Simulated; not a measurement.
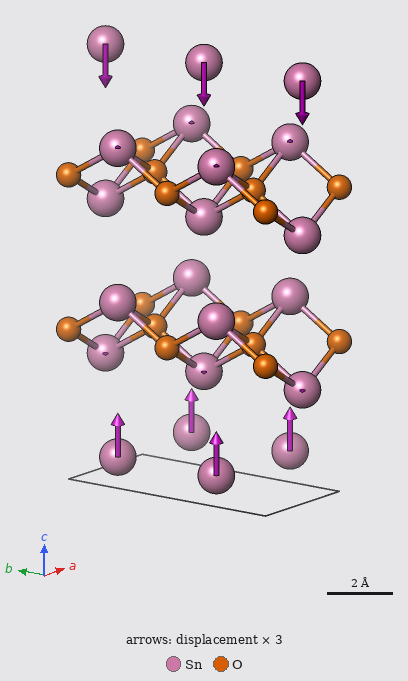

A relaxation of a slab of composition Sn3O2 (cut from the P4/nmm phase). The starting structure is drawn; purple arrows show the displacements, magnified 3 times.

Style: ball-and-stick. Shown: the 1 × 2 repeat of the cell, outlined in the plane, without the vacuum, from a free direction.

Case: (0 0 1) slab, atoms relaxed. The slab is the (0 0 1) face of SnO.

Level of theory: DFT r2SCAN, scalar-relativistic, plane waves, PAW.

Input file:
```yaml
crystal:
  lattice:
    - [3.808025641, 0.0, 0.0]
    - [0.0, 3.808025641, 0.0]
    - [0.0, 0.0, 27.5083584798]
  atoms:
    - { symbol: Sn, position: [0.0, 0.5, 0.2726444039] }
    - { symbol: Sn, position: [0.5, 0.0, 0.3686187188] }
    - { symbol: O, position: [0.0, 0.0, 0.4103157807] }
    - { symbol: O, position: [0.5, 0.5, 0.4103157807] }
    - { symbol: Sn, position: [0.0, 0.5, 0.4520128426] }
    - { symbol: Sn, position: [0.5, 0.0, 0.5479871574] }
    - { symbol: O, position: [0.0, 0.0, 0.5896842193] }
    - { symbol: O, position: [0.5, 0.5, 0.5896842193] }
    - { symbol: Sn, position: [0.0, 0.5, 0.6313812812] }
    - { symbol: Sn, position: [0.5, 0.0, 0.7273555961] }
basis:
  ecutwfc: 500
kpoints:
  mp_grid: { grid: [9, 9, 1] }
hamiltonian:
  xc: r2scan
scf:
  occupations: { method: gaussian, width: 0.05 }
output:
  forces: true
  eigenvalues: true
  write_density: true
  write_potential: true
  elf: true
  volumetric_format: npy
relax:
  adjacent_minimum: "off"
  f_tol: 0.02
  max_steps: 60
efield:
  axis: 3
  dipole_correction: true
  ramp_width: 0.04
```

Launched with:
```bash
dft run input.yaml --threads 1 --pin off --max-ram 2560MiB --backend cpu --events-out ev --progress --plain --runs-dir out
```

Which element moves most?

Answer. Tin: up to 0.47 Å, against 0.00 Å for oxygen.

What happened in the run?

Answer. The largest moves relative to the structure's centre, 0.47 Å, are those of Sn1 and Sn10. Sn1 goes along the normal (+c). O stays in place. The lattice vectors keep their values. Among the contacts that change: O7–Sn9 2.223 → 2.241 Å. The energy falls by 0.329 eV per cell of the calculation in 5 accepted moves (6 points after the start). The largest force component goes from 0.77 to 0.012 eV/Å. 1 step only repeated the SCF at the same geometry. The run took 14 min on 1 thread of AMD EPYC 7R43 64-Core Processor (Zen 3) (shared host), peak memory 1.6 GiB.
